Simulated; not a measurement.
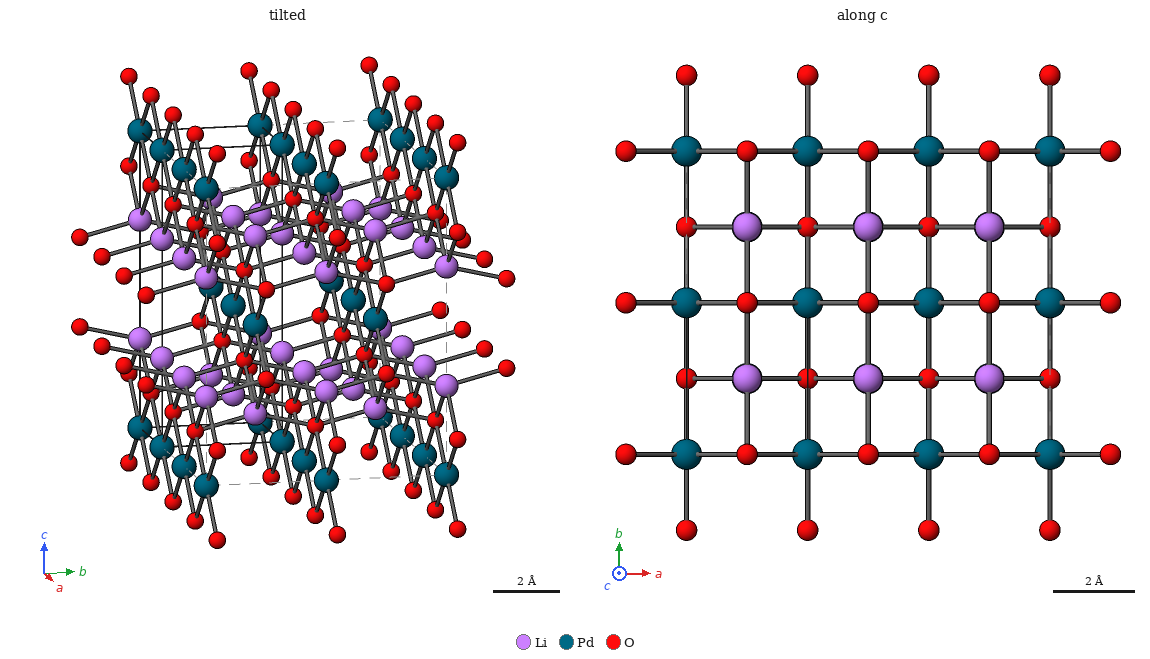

The crystal in a ball-and-stick representation, seen slightly off an axis and along the c axis. A block of 3×2×1 cells is shown, with one conventional unit cell in solid outline. Some neighbours outside the box are added.

Its composition is Li$_{2}$PdO$_{2}$. The space group is Immm (No. 71); the lattice is body-centred orthorhombic. In the cell are 4 Li, 2 Pd, 4 O, which makes 2 formula units. Each Li has four O at about 1.9 to 2.0 Å. Pd is surrounded by four O in a square planar arrangement at about 2.0 Å. O bonds to four Li and two Pd (about 1.9 to 2.0 Å to Li, 2.0 Å to Pd). Not all metal-metal contacts are counted. With all bonds counted the structure is a three-dimensional framework. Leaving out the bonds to Li, what remains is PdO2 chains along [100].

The initial geometry was a structure as deposited in the Crystallography Open Database. This is the structure after a relaxation with DFT r2SCAN, scalar-relativistic, plane waves, PAW.

Time and hardware: the r2SCAN cell relaxation behind this (5 atoms in its input) took 2.9 min (wall time) on one thread (processor not recorded). The program was a development build.
